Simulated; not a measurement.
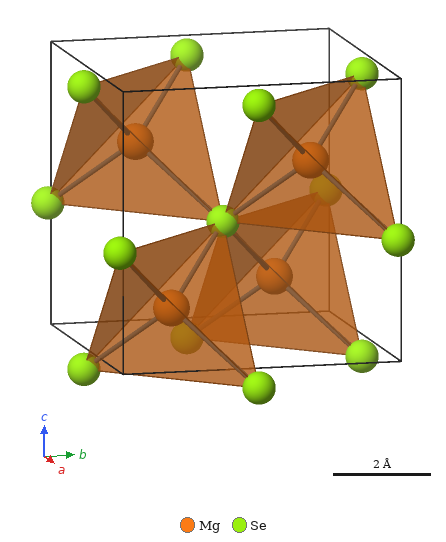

Fig. 1: The structure as given in the input (polyhedral view of the cell 4 times as large as that of the calculation, set on its symmetry axes, seen slightly off an axis; polyhedra are completed across the faces of the cell).

## Run report: MgSe, molecular dynamics

System: MgSe (F-43m, 2 atoms in the cell).
Method: DFT PBE, scalar-relativistic, plane waves, PAW, no spin polarisation.

The structure derives from a Materials Project entry. It belongs to a series of runs on one base structure; here: as before, with the keys of group limits set back to the reference's.

Input file
```yaml
crystal:
  lattice:
    - [0.0, 2.9689276942, 2.9689276942]
    - [2.9689276942, 0.0, 2.9689276942]
    - [2.9689276942, 2.9689276942, 0.0]
  atoms:
    - { symbol: Mg, position: [0.117, 0.475, 0.293] }
    - { symbol: Se, position: [0.367, 0.725, 0.543] }
basis:
  ecutwfc: 420
  precision: f64
kpoints:
  mp_grid: { grid: [2, 2, 2] }
hamiltonian:
  xc: pbe
scf:
  occupations: { method: gaussian, width: 0.1 }
  max_iter: 74
output:
  forces: true
  stress: true
  eigenvalues: true
md:
  timestep: 3.0
  n_steps: 4
  ensemble: nvt_langevin
  temperature: 600
  initial_velocities: maxwell_boltzmann
  seed: 61
```

Launched with:
```bash
dft run input.yaml --threads 1 --pin off --max-ram 1331MiB --backend cpu --events-out ev --progress --plain --runs-dir out
```

Log
```
Warning: md: disabling space-group detection — thermal motion breaks the input geometry's symmetry, so no spatial operation reduces the k-mesh or symmetrises the density; time reversal is kept, so that k and −k are solved as one point where they differ and the mesh holds both, and exact exchange and, on two spinor components, a DFT+U term hold to it where the run has them: on two components no moment then forms, and a state that bears one, which a typed moment (crystal.atoms[].spin; refused beside efield: under a hybrid functional) reaches, can lie lower, under hf by electronvolts; crystal.symmetry.detect: false (a key that needs symmetry detection or time reversal refuses this as the deck is read) with time_reversal: false beside it drops time reversal too
Warning: output.stress: scf.convergence.dr2_threshold = 1e-7 eV (the SCF's general default) is looser than the 2e-10 eV advised for a printed stress (1e-10 eV for each atom of the cell: 2). What an SCF threshold leaves in a stress goes as its square root, and in the free energy as the threshold itself, and one threshold admits the most on a small cell: of the crystals measured, under no hybrid functional and no lock of the moments, on runs that ended without the residual-converged pass, on stresses that held no estimate of that error, the worst erred by over 100 MPa in a component at 1e-7 eV an atom and by under 5 at 1e-10. Set scf.convergence.dr2_threshold to 2e-10 eV or tighter. The threshold is an SCF's pass mark: one that does not reach it within its budget of iterations ends unconverged, or closes short of it on a stop that the run arms, and scf.convergence.dr2_threshold's page says what that costs each kind of run
Engine: dft, x86_64-unknown-linux-gnu
Pseudopotentials: kind: paw
Pseudopotential: Mg, paw, valence charge 10, recommended cutoff 420 eV (normal), Mg.paw
Pseudopotential: Se, paw, valence charge 16, recommended cutoff 420 eV (normal), Se.paw
Functional definition: PBE
  parameter kappa = 0.804
  parameter beta = 0.06672455060314922
  exchange = pbe_x(kappa = kappa, mu = beta*pi^2/3)
  correlation = pbe_c(beta = beta)
Crystal: 2 atoms, lattice volume = 52.339 Å³
Basis set: ecut = 420 eV, 965 PW (Γ), exchange–correlation on 60×60×60 points (8 copies of the dense FFT grid, shifted against one another)
Bands: 17, of which v1, the nominal top of the filled ones, is band 13 counted from 1 (12 counted from 0)
Symmetry: 1 space group operations
k-points: 8
Non-local potential: Mg, projectors of the file, l = 0: 3, l = 1: 2, l = 2: 1
Non-local potential: Se, projectors of the file, l = 0: 2, l = 1: 2, l = 2: 3, l = 3: 1
PAW form: soft (Blöchl's): semilocal exchange-correlation on the pseudo side does not see the compensation charge
PAW one-centre angular grid: Mg, 110 points (default); XC on 64 Gauss nodes
PAW one-centre angular grid: Se, 590 points (default); XC on 64 Gauss nodes
Initial density: superposition of atomic densities (neutral atoms: chi_scale 0, normalization atom), corrected by the library's trained network
Initial wavefunctions: pseudopotential atomic-orbital guess
Functional: x = pbe(κ = 0.804, μ = 0.2195149727645171), c = pbe(β = 0.06672455060314922)
SCF iter   1: F=—  HF=-7394.564213 eV  |F-HF|=—  |Δ(HF+E_count)|=         —  Δρ=8.86e-3  dr2=8.27e-2  ethr=1.77e-3  ⟨swp⟩=5.4  Hψ=660  notcnv=0
preconditioner: auto → none  [insulator: Δε(μ)=2.660 eV  Ē_g=10.634 eV  σ=0.100 eV  W_gap=1.00  n_scr=14 (ndim 8)  ℏωp=14.5 eV  f_vac=0.120  D(μ)=0.00/eV (n_scr^D=0)  ε∞_Penn≈2.9]
SCF iter   2: F=—  HF=-7394.540956 eV  |F-HF|=—  |Δ(HF+E_count)|=   2.33e-2  Δρ=2.59e-3  dr2=3.25e-3  ethr=3.18e-4  ⟨swp⟩=2.0  Hψ=258  notcnv=0
SCF iter   3: F=—  HF=-7394.541364 eV  |F-HF|=—  |Δ(HF+E_count)|=   4.09e-4  Δρ=1.16e-3  dr2=7.89e-4  ethr=1.25e-5  ⟨swp⟩=2.0  Hψ=217  notcnv=0
SCF iter   4: F=—  HF=-7394.541891 eV  |F-HF|=—  |Δ(HF+E_count)|=   5.26e-4  Δρ=2.80e-4  dr2=3.44e-5  ethr=3.03e-6  ⟨swp⟩=2.0  Hψ=168  notcnv=0
SCF iter   5: F=—  HF=-7394.541948 eV  |F-HF|=—  |Δ(HF+E_count)|=   5.68e-5  Δρ=3.40e-5  dr2=3.83e-7  ethr=1.32e-7  ⟨swp⟩=2.0  Hψ=168  notcnv=0
SCF iter   6: F=-7394.541949 eV  HF=-7394.541949 eV  |F-HF|=1.20e-8  |Δ(HF+E_count)|=   1.18e-6  Δρ=5.35e-6  dr2=9.34e-9  ethr=3.85e-10  ⟨swp⟩=7.8  Hψ=689  notcnv=0
SCF 1 converged in 6 iterations: F = -7394.541949 eV  dr2 = 9.34e-9
  greatest PAW one-centre occupation: 1.000 electrons in one spin orbital (limit 2), on the Mg atom at site 0 (counted from 0), in its partial waves of l = 0
md step     0: t =     0.00 fs  T =   300.0 K  F+E_penalty+E_count = -7394.54194880 eV  E_kin = 0.077556 eV  P_inst = 4.7063 GPa  (6 SCF iters)
Initial density: handed on by an earlier stage of this run
Initial wavefunctions: those handed on with the density
iter 1 solved again at ethr=3.67e-6 eV; its pass at ethr=3.10e-3 eV (dr2=9.53e-4 eV) is discarded
SCF iter   1: F=—  HF=-7394.540413 eV  |F-HF|=—  |Δ(HF+E_count)|=         —  Δρ=1.82e-3  dr2=9.92e-4  ethr=3.67e-6  ⟨swp⟩=2.0  Hψ=724  notcnv=0
preconditioner: auto → none  [insulator: Δε(μ)=2.536 eV  Ē_g=10.522 eV  σ=0.100 eV  W_gap=1.00  n_scr=14 (ndim 8)  ℏωp=14.5 eV  f_vac=0.161  D(μ)=0.00/eV (n_scr^D=0)  ε∞_Penn≈2.9]
SCF iter   2: F=—  HF=-7394.540178 eV  |F-HF|=—  |Δ(HF+E_count)|=   2.35e-4  Δρ=7.69e-4  dr2=1.42e-4  ethr=3.67e-6  ⟨swp⟩=2.2  Hψ=182  notcnv=0
SCF iter   3: F=—  HF=-7394.540198 eV  |F-HF|=—  |Δ(HF+E_count)|=   2.04e-5  Δρ=9.89e-5  dr2=3.06e-6  ethr=5.45e-7  ⟨swp⟩=2.0  Hψ=192  notcnv=0
SCF iter   4: F=—  HF=-7394.540211 eV  |F-HF|=—  |Δ(HF+E_count)|=   1.28e-5  Δρ=2.70e-5  dr2=2.75e-7  ethr=1.18e-8  ⟨swp⟩=2.0  Hψ=192  notcnv=0
SCF iter   5: F=-7394.540211 eV  HF=-7394.540211 eV  |F-HF|=3.43e-9  |Δ(HF+E_count)|=   3.79e-7  Δρ=3.03e-6  dr2=3.10e-9  ethr=3.85e-10  ⟨swp⟩=6.5  Hψ=645  notcnv=0
SCF 2 converged in 5 iterations: F = -7394.540211 eV  dr2 = 3.10e-9
md step     1: t =     3.00 fs  T =   312.5 K  F+E_penalty+E_count = -7394.54021126 eV  E_kin = 0.080785 eV  P_inst = 4.7256 GPa  (5 SCF iters)
iter 1 solved again at ethr=3.71e-6 eV; its pass at ethr=3.10e-3 eV (dr2=9.63e-4 eV) is discarded
SCF iter   1: F=—  HF=-7394.535222 eV  |F-HF|=—  |Δ(HF+E_count)|=         —  Δρ=1.83e-3  dr2=9.97e-4  ethr=3.71e-6  ⟨swp⟩=2.0  Hψ=724  notcnv=0
preconditioner: auto → none  [insulator: Δε(μ)=2.497 eV  Ē_g=10.522 eV  σ=0.100 eV  W_gap=1.00  n_scr=14 (ndim 8)  ℏωp=14.5 eV  f_vac=0.161  D(μ)=0.00/eV (n_scr^D=0)  ε∞_Penn≈2.9]
SCF iter   2: F=—  HF=-7394.534994 eV  |F-HF|=—  |Δ(HF+E_count)|=   2.28e-4  Δρ=7.77e-4  dr2=1.48e-4  ethr=3.71e-6  ⟨swp⟩=2.4  Hψ=178  notcnv=0
SCF iter   3: F=—  HF=-7394.535013 eV  |F-HF|=—  |Δ(HF+E_count)|=   1.92e-5  Δρ=9.37e-5  dr2=2.80e-6  ethr=5.69e-7  ⟨swp⟩=2.0  Hψ=192  notcnv=0
SCF iter   4: F=—  HF=-7394.535025 eV  |F-HF|=—  |Δ(HF+E_count)|=   1.26e-5  Δρ=2.64e-5  dr2=2.67e-7  ethr=1.08e-8  ⟨swp⟩=2.0  Hψ=192  notcnv=0
SCF iter   5: F=-7394.535026 eV  HF=-7394.535026 eV  |F-HF|=7.24e-9  |Δ(HF+E_count)|=   3.09e-7  Δρ=3.93e-6  dr2=7.75e-9  ethr=3.85e-10  ⟨swp⟩=6.5  Hψ=647  notcnv=0
SCF 3 converged in 5 iterations: F = -7394.535026 eV  dr2 = 7.75e-9
md step     2: t =     6.00 fs  T =   406.5 K  F+E_penalty+E_count = -7394.53502573 eV  E_kin = 0.105101 eV  P_inst = 4.8144 GPa  (5 SCF iters)
iter 1 solved again at ethr=3.97e-6 eV; its pass at ethr=3.10e-3 eV (dr2=1.03e-3 eV) is discarded
SCF iter   1: F=—  HF=-7394.526442 eV  |F-HF|=—  |Δ(HF+E_count)|=         —  Δρ=1.89e-3  dr2=1.06e-3  ethr=3.97e-6  ⟨swp⟩=2.0  Hψ=731  notcnv=0
preconditioner: auto → none  [insulator: Δε(μ)=2.457 eV  Ē_g=10.521 eV  σ=0.100 eV  W_gap=1.00  n_scr=14 (ndim 8)  ℏωp=14.5 eV  f_vac=0.162  D(μ)=0.00/eV (n_scr^D=0)  ε∞_Penn≈2.9]
SCF iter   2: F=—  HF=-7394.526207 eV  |F-HF|=—  |Δ(HF+E_count)|=   2.35e-4  Δρ=8.07e-4  dr2=1.63e-4  ethr=3.97e-6  ⟨swp⟩=2.4  Hψ=178  notcnv=0
SCF iter   3: F=—  HF=-7394.526225 eV  |F-HF|=—  |Δ(HF+E_count)|=   1.84e-5  Δρ=9.51e-5  dr2=2.87e-6  ethr=6.25e-7  ⟨swp⟩=2.0  Hψ=192  notcnv=0
SCF iter   4: F=—  HF=-7394.526236 eV  |F-HF|=—  |Δ(HF+E_count)|=   1.06e-5  Δρ=2.80e-5  dr2=3.06e-7  ethr=1.10e-8  ⟨swp⟩=2.0  Hψ=231  notcnv=0
SCF iter   5: F=-7394.526236 eV  HF=-7394.526236 eV  |F-HF|=9.24e-9  |Δ(HF+E_count)|=   2.81e-7  Δρ=4.90e-6  dr2=1.27e-8  ethr=3.85e-10  ⟨swp⟩=6.5  Hψ=652  notcnv=0
SCF 4 converged in 5 iterations: F = -7394.526236 eV  dr2 = 1.27e-8
md step     3: t =     9.00 fs  T =   465.6 K  F+E_penalty+E_count = -7394.52623619 eV  E_kin = 0.120365 eV  P_inst = 4.9122 GPa  (5 SCF iters)
iter 1 solved again at ethr=3.52e-6 eV; its pass at ethr=3.10e-3 eV (dr2=9.16e-4 eV) is discarded
SCF iter   1: F=—  HF=-7394.515567 eV  |F-HF|=—  |Δ(HF+E_count)|=         —  Δρ=1.79e-3  dr2=9.37e-4  ethr=3.52e-6  ⟨swp⟩=2.0  Hψ=731  notcnv=0
preconditioner: auto → none  [insulator: Δε(μ)=2.419 eV  Ē_g=10.520 eV  σ=0.100 eV  W_gap=1.00  n_scr=14 (ndim 8)  ℏωp=14.5 eV  f_vac=0.162  D(μ)=0.00/eV (n_scr^D=0)  ε∞_Penn≈2.9]
SCF iter   2: F=—  HF=-7394.515373 eV  |F-HF|=—  |Δ(HF+E_count)|=   1.94e-4  Δρ=7.69e-4  dr2=1.48e-4  ethr=3.52e-6  ⟨swp⟩=2.6  Hψ=178  notcnv=0
SCF iter   3: F=—  HF=-7394.515389 eV  |F-HF|=—  |Δ(HF+E_count)|=   1.67e-5  Δρ=9.03e-5  dr2=2.58e-6  ethr=5.69e-7  ⟨swp⟩=2.0  Hψ=192  notcnv=0
SCF iter   4: F=—  HF=-7394.515396 eV  |F-HF|=—  |Δ(HF+E_count)|=   6.44e-6  Δρ=2.77e-5  dr2=3.12e-7  ethr=9.93e-9  ⟨swp⟩=2.0  Hψ=232  notcnv=0
SCF iter   5: F=-7394.515396 eV  HF=-7394.515396 eV  |F-HF|=6.87e-9  |Δ(HF+E_count)|=   2.07e-7  Δρ=5.28e-6  dr2=1.34e-8  ethr=3.85e-10  ⟨swp⟩=6.4  Hψ=657  notcnv=0
SCF 5 converged in 5 iterations: F = -7394.515396 eV  dr2 = 1.34e-8
md step     4: t =    12.00 fs  T =   425.5 K  F+E_penalty+E_count = -7394.51539610 eV  E_kin = 0.109993 eV  P_inst = 4.9734 GPa  (5 SCF iters)
```

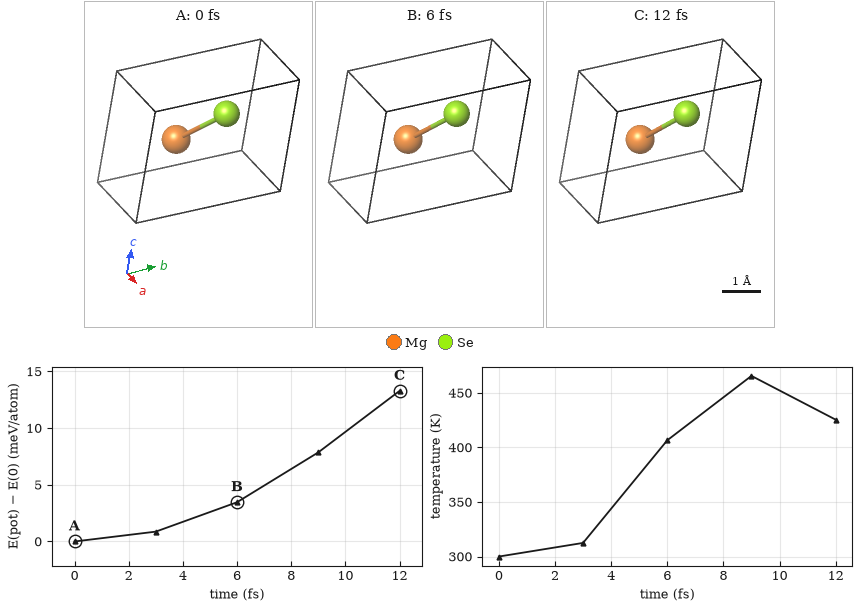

Fig. 2: Frames of the molecular dynamics (ball-and-stick, reduced simulation cell, seen slightly off an axis) above the curves, on which the letters mark them. The trajectory kept here has 5 frames over 12 fs. The temperature starts at 300 K, ranges from 300 to 466 K and averages 433 K over the second half. The potential energy ends 13.3 meV/atom above its first value. With the common drift removed, the root-mean-square displacement is 0.06 Å.

```
SCF converged after 5 iterations
Free energy (F): -7394.515396 eV
Harris-Foulkes:  -7394.515396 eV  (|F-HF|=6.87e-9)
Internal energy: -7394.515396 eV  (E = F + TS)
E sigma→0 (E₀):  -7394.515396 eV
Fermi energy:    5.859301 eV
--- Per-component energies (eV) ---
  E_band       = -763.923307
  E_kinetic    = 198.898047
  E_local      = -4412.988165  (includes V_loc(G=0)·N_el)
  E_nonlocal   = -502.015520
  E_hartree    = 1948.740677
  E_xc         = -134.914511
  E_vxc        = -137.808282  (∫ρ·V_xc dr)
  E_paw        = -2202.958182  (= ΣΔE_a)
  E_vpaw       = 192.514170  (= ΣTr[D̂ρ^β])
  E_aug_tail   = -0.000584  (compensation charges beyond the density's cutoff)
  E_ewald      = -2289.277158
  E_smearing   = -0.000000  (= −TS)
  E_closure    = 0.000000  (closes the sum)
  Σ components = -7394.515396   (vs F -7394.515396, Δ=0.00e0)
--- Forces (eV/Å), atoms counted from 1 ---
  atom   1  Mg    -0.18940813     0.32538844    -0.24924736
  atom   2  Se     0.18936357    -0.32528193     0.24931988
  max |Σ_I F_I| component: 1.07e-4 eV/Å
--- Stress (GPa, compression-positive) ---
        4.779744       0.792549      -1.026016
        0.792548       4.712762       0.610883
       -1.026016       0.610885       4.754188
  P = ⅓ Tr σ = 4.7489 GPa (47.489 kbar)
--- Band table (eV; the first three rows and the last of 8) ---
  k-point 0: bands = ["-70.2810", "-40.7145", "-40.7140", "-40.7055", "-40.7047", "-40.7041", "-37.0465", "-37.0289", "-37.0263", "-7.0783", "4.3944", "4.4298", "4.6488", "7.0698", "11.4381", "11.4648", "11.4779"]
  k-point 1: bands = ["-70.2809", "-40.7140", "-40.7137", "-40.7053", "-40.7047", "-40.7042", "-37.0469", "-37.0296", "-37.0279", "-6.4813", "1.1347", "4.0447", "4.2429", "8.6135", "11.1865", "11.4126", "12.6376"]
  k-point 2: bands = ["-70.2809", "-40.7144", "-40.7140", "-40.7052", "-40.7046", "-40.7040", "-37.0481", "-37.0292", "-37.0266", "-6.5024", "1.3175", "4.0324", "4.0673", "8.5567", "11.1779", "11.2171", "12.6604"]
  k-point 7: bands = ["-70.2809", "-40.7142", "-40.7136", "-40.7054", "-40.7048", "-40.7040", "-37.0470", "-37.0306", "-37.0267", "-6.4848", "1.1646", "4.0183", "4.2390", "8.6009", "11.1610", "11.4062", "12.6439"]
--- MD trajectory: 4 steps, t = 0.0 → 12.0 fs ---
  final state: T = 425.5 K   F+E_penalty+E_count = -7394.51539610 eV   E_kin = 0.109993 eV
```

File md.tsv
```
# step	time_fs	lagrangian_ev	e_kin_ev	conserved_ev	temperature_k	n_scf	instantaneous_pressure_gpa	pulay_correction_pressure_gpa	volume_ang3	basis_selection	selection_volumetric_strain	selection_max_deviatoric_strain	pulay_correction_read	pulay_correction_kernel_widenings	a_ang	b_ang	c_ang	alpha_deg	beta_deg	gamma_deg	quantum_kinetic_energy_ev	gyration_radius_ang	target_temperature_k	e_deformation_potential
0	0.000000	-7.3945419488e3	7.7555999359e-2	nan	300.0000	6	4.7062652645e0	5.9341423785e-3	nan	nan	nan	nan	nan	nan	nan	nan	nan	nan	nan	nan	nan	nan	nan	0.0000000000e0
1	3.000000	-7.3945402113e3	8.0784843574e-2	nan	312.4897	5	4.7255973515e0	5.9354878694e-3	nan	nan	nan	nan	nan	nan	nan	nan	nan	nan	nan	nan	nan	nan	nan	0.0000000000e0
2	6.000000	-7.3945350257e3	1.0510120083e-1	nan	406.5496	5	4.8144018245e0	5.9421476864e-3	nan	nan	nan	nan	nan	nan	nan	nan	nan	nan	nan	nan	nan	nan	nan	0.0000000000e0
3	9.000000	-7.3945262362e3	1.2036480613e-1	nan	465.5919	5	4.9121832898e0	5.9541309475e-3	nan	nan	nan	nan	nan	nan	nan	nan	nan	nan	nan	nan	nan	nan	nan	0.0000000000e0
4	12.000000	-7.3945153961e3	1.0999260487e-1	nan	425.4704	5	4.9733655804e0	5.9673290316e-3	nan	nan	nan	nan	nan	nan	nan	nan	nan	nan	nan	nan	nan	nan	nan	0.0000000000e0
```

Trajectory as extended XYZ (Å, eV, eV/Å), 5 frames, from step=0 to step=4
```
2
Lattice="0.0000 2.9689 2.9689 2.9689 0.0000 2.9689 2.9689 2.9689 0.0000" Properties=species:S:1:pos:R:3:forces:R:3 step=0 time_fs=0.0 energy=-7394.54195 temperature=300.0 pressure_GPa=4.71
Mg    2.2801    1.2173    1.7576    0.0000   0.0000   0.0000
Se    3.7646    2.7017    3.2421    0.0000   0.0000   0.0000
2
Lattice="0.0000 2.9689 2.9689 2.9689 0.0000 2.9689 2.9689 2.9689 0.0000" Properties=species:S:1:pos:R:3:forces:R:3 step=1 time_fs=3.0 energy=-7394.54021 temperature=312.5 pressure_GPa=4.73
Mg    2.2915    1.2044    1.7683   -0.0641   0.0822  -0.0732
Se    3.7622    2.7060    3.2373    0.0641  -0.0821   0.0732
2
Lattice="0.0000 2.9689 2.9689 2.9689 0.0000 2.9689 2.9689 2.9689 0.0000" Properties=species:S:1:pos:R:3:forces:R:3 step=2 time_fs=6.0 energy=-7394.53503 temperature=406.5 pressure_GPa=4.81
Mg    2.3027    1.1905    1.7767   -0.1192   0.1616  -0.1415
Se    3.7597    2.7101    3.2298    0.1192  -0.1616   0.1415
2
Lattice="0.0000 2.9689 2.9689 2.9689 0.0000 2.9689 2.9689 2.9689 0.0000" Properties=species:S:1:pos:R:3:forces:R:3 step=3 time_fs=9.0 energy=-7394.52624 temperature=465.6 pressure_GPa=4.91
Mg    2.3103    1.1738    1.7832   -0.1509   0.2527  -0.2051
Se    3.7561    2.7146    3.2199    0.1509  -0.2526   0.2052
2
Lattice="0.0000 2.9689 2.9689 2.9689 0.0000 2.9689 2.9689 2.9689 0.0000" Properties=species:S:1:pos:R:3:forces:R:3 step=4 time_fs=12.0 energy=-7394.51540 temperature=425.5 pressure_GPa=4.97
Mg    2.3196    1.1588    1.7863   -0.1894   0.3254  -0.2492
Se    3.7520    2.7182    3.2090    0.1894  -0.3253   0.2493
```

Results in brief

| quantity | value |
| --- | --- |
| outcome | finished |
| mean temperature over the second half | 433 K |
| trajectory | 4 steps, 12 fs |
| ensemble | nvt_langevin |
| temperature in the input | 600 K |
| time step | 3.0 fs |
| space group of the start (tolerance 0.01 Å) | F-43m (216) |
| electrons treated | 26 |
| potential energy (free energy of the electrons) (last step) | −7394.5154 eV |
| Fermi energy (last step) | 5.859 eV |
| gap on the k-point mesh (last step) | 2.42 eV |
| pressure (without the kinetic term) (last step) | 4.75 GPa |
| largest force (length of the vector) (last step) | 0.452 eV/Å |
| hardware | 1 thread of an x86-64 CPU, shared host |
| wall time | 11 s |
| peak memory | 0.31 GiB |

Notes

The k-point mesh is coarse (a preliminary or cheap run), so energies and forces are approximate. Warnings of the run: the SCF threshold is looser than advised for the printed stress. So short a trajectory is not equilibrated. The logged temperature at the start can lie below the typed one, since it is counted over all degrees of freedom.
